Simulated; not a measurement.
A series of calculations on Ga₈N₇

### Relaxation

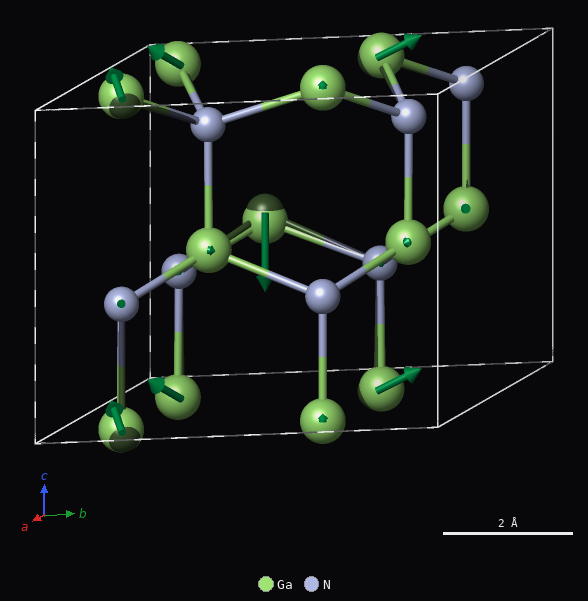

This is a relaxation of a defect cell of composition Ga₈N₇ (cell charge +1). The starting structure is drawn faded, the final one solid; green arrows show the displacements, 10 times their true length.

Style: ball-and-stick. Shown: the cell of the calculation, reduced to other axes, slightly off an axis. Lengths and directions refer to the drawn axes.

Case: N vacancy (site b), charge +1, atoms relaxed at the host's cell.

Theory: DFT PBE, scalar-relativistic, plane waves, PAW. Settings: plane-wave cutoff 420 eV; k-point mesh 4 × 4 × 4; occupations gaussian; smearing width 0.01 eV; no spin polarisation; atoms relaxed in a fixed cell; force threshold 0.025 eV/Å; at most 45 steps.

### Atoms of which element are displaced furthest, and by how much?

Gallium: up to 0.12 Å, against 0.01 Å for nitrogen.

### What happened in the run?

The energy falls by 0.193 eV per cell of the calculation in 4 geometry steps. The largest force component goes from 0.92 to 0.0026 eV/Å. The atom that moves furthest is a Ga atom (0.12 Å along −c). By element the largest moves are Ga 0.12 Å, N 0.01 Å. The lattice vectors keep their values. Among the contacts that change: Ga–N 2.013 → 1.976 Å, Ga–N 1.976 → 1.943 Å, Ga–N 1.984 → 1.964 Å, Ga–N 1.962 → 1.950 Å. Among the angles between lasting bonds that change: Ga–N–Ga 113.0° → 108.2°, N–Ga–N 108.1° → 111.6°, N–Ga–N 107.5° → 109.9°.

Limits of the set-up: the periodic images lie only 5.2 Å apart, so the values are limited by the cell's size; the cell is charged, on a uniform background, and energies carry no finite-size correction.

### Relaxation

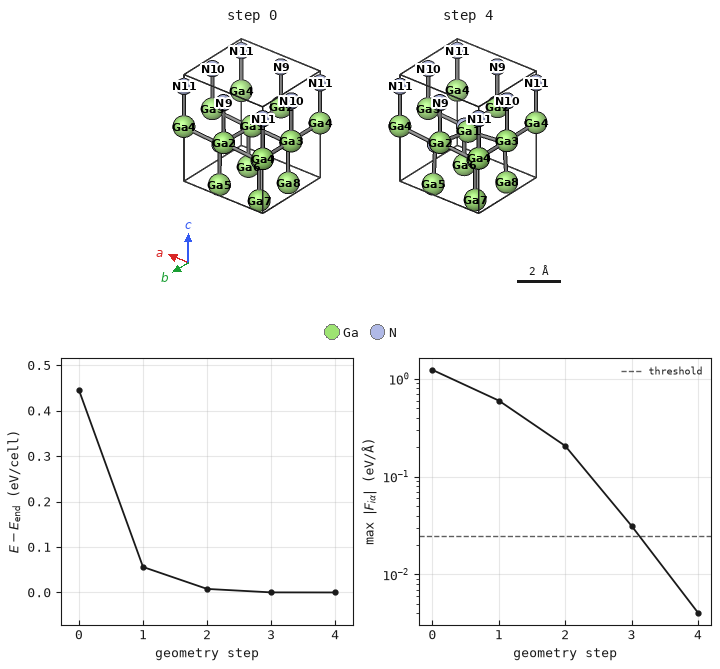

First and last geometry of a relaxation of a defect cell of composition Ga$_{8}$N$_{7}$ (cell charge +2), with the history of the run. The picture is a ball-and-stick view of the cell of the calculation, reduced to other axes (origin shifted), seen from a free direction. Lengths and directions refer to the drawn axes.

Case: N vacancy (site b), charge +2, atoms relaxed at the host's cell.

All numbers below come from an electronic-structure code, DFT PBE, scalar-relativistic, plane waves, PAW. Settings: plane-wave cutoff 420 eV; k-point mesh 4 × 4 × 4; occupations gaussian; smearing width 0.01 eV; collinear spin; atoms relaxed in a fixed cell; force threshold 0.025 eV/Å; at most 45 steps.

Question: Did the run converge, and what did it change?

Answer: It converged. The largest move is that of a Ga atom, 0.26 Å along −c. By element the largest moves are Ga 0.26 Å, N 0.03 Å. The cell stays as it was. Near-neighbour distances that change, for instance: Ga–N 1.943 → 1.906 Å, Ga–N 1.964 → 1.932 Å, Ga–N 1.976 → 1.944 Å. Among the angles between lasting bonds that change: Ga–N–Ga 108.2° → 100.1°, N–Ga–N 111.6° → 117.4°, Ga–N–Ga 108.0° → 103.0°. Over 4 geometry steps the energy falls by 0.445 eV per cell of the calculation. The largest force component goes from 1.2 to 0.0041 eV/Å. The program noted that the starting moments weren't kept.

Limits of the set-up: the periodic images lie only 5.2 Å apart, so the values are limited by the cell's size; the cell is charged, on a uniform background, and energies carry no finite-size correction.

### Defect

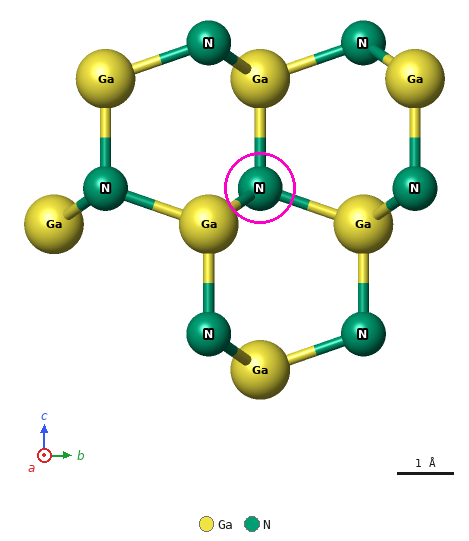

Perfect GaN. Style: ball-and-stick. Shown: the atoms within 4.0 Å of one point, in a slice 5.0 Å thick across the line of sight, along the a axis.

These are results of DFT PBE, scalar-relativistic, plane waves, PAW, not measurements. Settings: plane-wave cutoff 420 eV; k-point mesh 4 × 4 × 4; occupations gaussian; smearing width 0.01 eV; no spin polarisation. The cell is small and the k-mesh coarse, so the numbers are rough. A uniform background neutralises the charged cell. The axes drawn are those of the host's conventional cell.

A nitrogen atom is taken out (a vacancy) at the ringed place, in charge state +1. The supercell has 16 sites, and the atoms are relaxed at the host's cell.

Predict the relaxed surroundings of the defect.

Answer. Around the empty N site the host had 4 Ga at 1.97 to 1.98 Å; after relaxation the nearest atoms are 4 Ga at 1.99 to 2.04 Å. Of the host's atoms, a gallium atom moves furthest from its site, by 0.06 Å.

The relaxed defect, seen from the same direction:

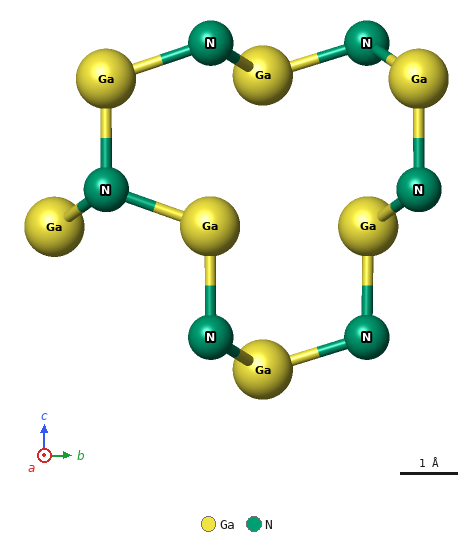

Wall-clock times, where recorded: PBE single point (16 atoms), 4.8 s on 4 threads of Arm Neoverse V2; PBE relaxation (2 runs, 15 atoms), 15 to 41 s each on 4 threads of Intel Xeon 6975P-C (Granite Rapids). Launch command of the longest: `dft run input.yaml --threads 4 --pin off --max-ram 10240MiB --backend cpu --events-out ev --progress --plain --runs-dir out`. This isn't a like-for-like benchmark. The machines were shared, so the times are rough. The program was a development build.
